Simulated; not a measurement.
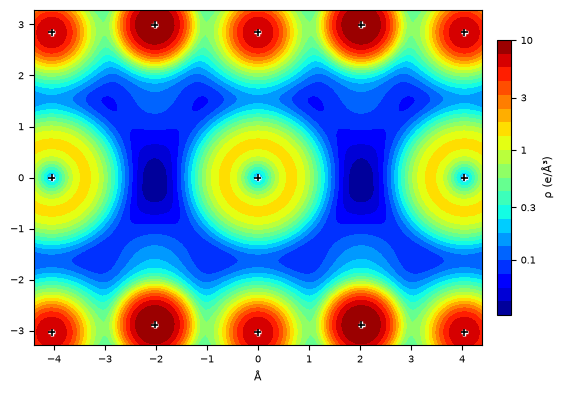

The valence charge density (pseudo) on a plane through atoms (crosses mark nuclei in the plane).

All numbers below come from an electronic-structure code, DFT PBE, scalar-relativistic, plane waves, PAW.

Candidates:
A. BaTiO3, a = 4.05 Å, b = 4.05 Å, c = 4.26 Å, α = 90.00°, β = 90.00°, γ = 90.00°. Space group P4mm; changed on purpose from its base cell (strain +0.015 along x and y, +0.015 along z, atoms carried along); not relaxed (largest force 0.6 eV/Å); computed pressure about −6 GPa in this cell; computed without spin polarisation.
B. BAs, a = 3.38 Å, b = 3.38 Å, c = 8.28 Å, α = 88.83°, β = 87.66°, γ = 60.00°. Space group P1; not relaxed (largest force 0.7 eV/Å); computed pressure about 3 GPa in this cell.

Question: Which candidate gave the map?

Answer: Candidate A: BaTiO3 on the (011) plane of the conventional cell, which holds Ba, Ti and O. Ba–O (2.84 Å): ρ at the midpoint is about 0.19 e/Å³. Ti–O (2.03 Å): ρ is about 0.58 e/Å³ halfway.

Time and hardware: of two timed runs behind this (PBE single point; inputs of 5 to 6 atoms), the shorter took 7 s of wall time and the longer 22 s, on 2 threads of Arm Neoverse V2. The hosts were shared, so the times are rough. The program was a development build.
